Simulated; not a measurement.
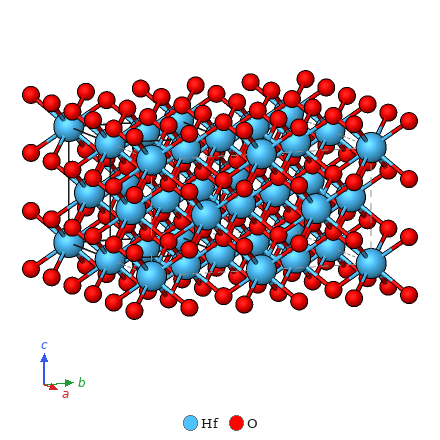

HfO2 (space group Fm-3m, No. 225). Coordinates: a calculation's input that goes back to an entry of the Crystallography Open Database (an earlier step may have relaxed or displaced it).

Bonds are taken as Hf–O below 2.5 Å. Atoms with one bond or none are removed and atoms with two bonds are replaced by edges, until no such atom is left.

> What kind of net remains, and which atoms are its nodes?

A binodal (4,8)-connected, three-periodic net: O is a 4-connected node; Hf is an 8-connected node, in the ratio 2:1.

> Name the underlying net.

It is the flu net, known from fluorite.

> Is the net interpenetrated?

It is a single net, without interpenetration.

> Give the point symbol of each node (shortest cycle at each angle).

O: 4⁶; Hf: 4¹²·6¹²·8⁴.

The simplified net, drawn on the atoms' positions. Nodes are coloured by element. Edges to nodes outside the piece are drawn as stubs.

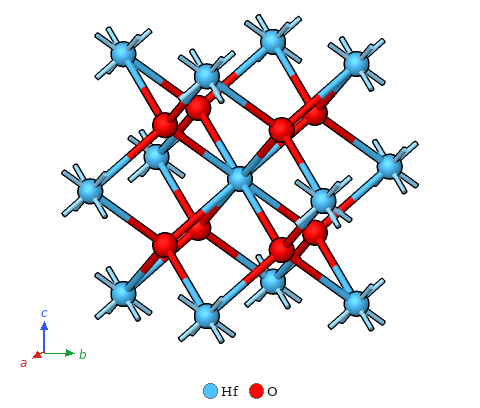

Timing: the calculation behind this (3 atoms in its input) took 18 s of wall time on one thread (processor not recorded). The program was a development build.
